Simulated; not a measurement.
## Electronic structure of InB₁₂H₃CN₁₂ (slab) in real space

```xyz
29
Lattice="5.0129 0.0000 0.0000 -2.5064 4.3413 0.0000 0.0000 0.0000 28.1765" Properties=species:S:1:pos:R:3 pbc="T T T"
B     0.0000    1.4471    8.5000
B    -1.2532    3.6177    8.5000
B     2.5065    1.4471    8.5000
B     1.2532    3.6177    8.5000
N     1.2532    0.7236    8.5000
N     0.0000    2.8942    8.5000
N     3.7596    0.7236    8.5000
N     2.5064    2.8942    8.5000
B     1.2532    0.7236   11.8347
B     0.0000    2.8942   11.8339
B     3.7596    0.7236   11.8347
B     2.5064    2.8942   11.8347
N     0.0000    1.4471   11.8344
N    -1.2532    3.6177   11.8344
N     2.5065    1.4471   11.8347
N     1.2532    3.6177   11.8344
B     0.0000    1.4466   15.1680
B    -1.2537    3.6180   15.1680
B     2.5065    1.4471   15.1567
B     1.2537    3.6180   15.1680
N     1.2535    0.7237   15.1601
N     0.0000    2.8942   15.1784
N     3.7593    0.7237   15.1601
N     2.5064    2.8939   15.1601
In    0.0000    0.0000   18.8214
C     0.0000    0.0000   21.0693
H     3.9859    0.0225   21.4686
H     3.0005    3.4406   21.4686
H     0.5330    0.8782   21.4686
```

Theory: DFT PBE+D3(BJ), scalar-relativistic, plane waves, PAW.

Core electrons are frozen (PAW), and the valence fields are smoothed inside the atomic spheres.

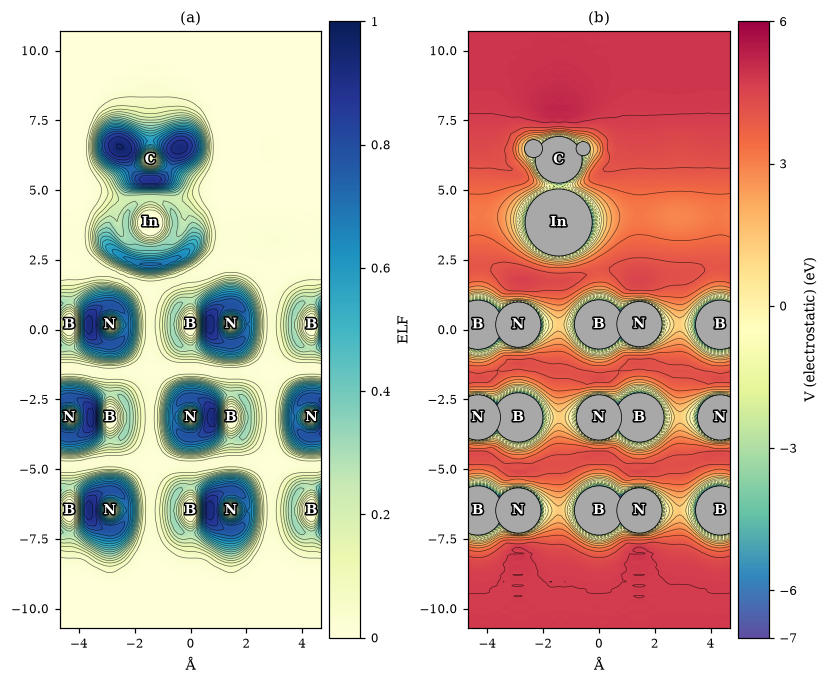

Figure 1. (a) ELF; (b) electrostatic potential (local pseudopotential plus Hartree) felt by an electron on the (110) plane of the calculation cell, a cut from vacuum to vacuum. Grey discs cover the atomic cores in the potential map.

### What do the fields say about this system?

Atoms in the plane: B, N, In and C.
Atoms just off the plane (H, 0.5 Å away) can leave unmarked features too.
B–N (1.45 Å): the ELF peaks at about 0.95 between the atoms, as expected for a shared but strongly polarised pair.
In–C (2.25 Å): the ELF peaks at about 0.90 in the valence shell of C, 0.8 Å from its nucleus, and is about 0.40 at the midpoint.

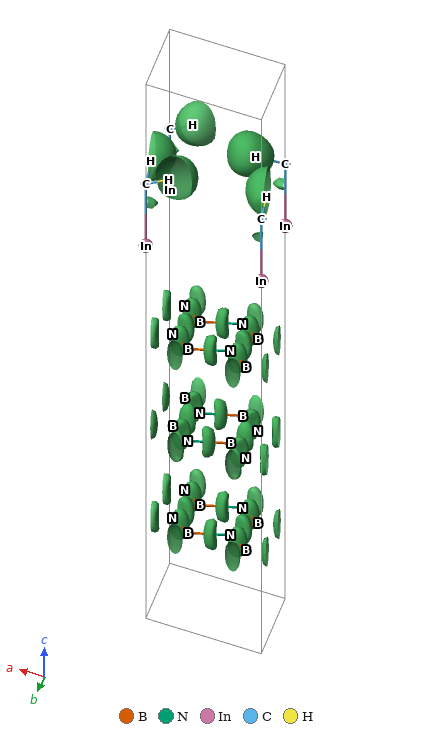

Figure 2. Isosurface of the ELF at 0.85 (green), seen at an oblique angle. Only the valence region is drawn (cores and ρ < 0.01 e/Å³ removed). Sticks mark near contacts.

### Where are the electrons localised?

The ELF exceeds this value in 36 regions between bonded B–N atoms (shared pairs), three regions around hydrogen nuclei and one lobe of the valence shell of C pointing towards In (polar bonds), counted in one cell of 29 atoms. Counts are for one cell; the picture repeats the cell along the surface. Profiles from the grid: C–H (1.10 Å): the ELF climbs to about 1 towards the hydrogen, as it does in any bond to H (a covalent bond by its length).

### Does the calculation make it a metal, or give it a gap?

It is gapped, with a Kohn–Sham gap of 0.94 eV on the k-point mesh (the band edges may lie off the mesh, which would make the gap smaller).

Timing: a run of the PBE+D3(BJ) relaxation behind this (29 atoms in its input) took 4.4 min on 4 threads of Intel Xeon Platinum 8259CL (Skylake/Cascade Lake), with a peak memory of 1.6 GiB. The command was `dft run input.yaml --threads 4 --pin off --max-ram 10240MiB --backend cpu --events-out ev --progress --plain --runs-dir out`. The host was shared, and the program was a development build.
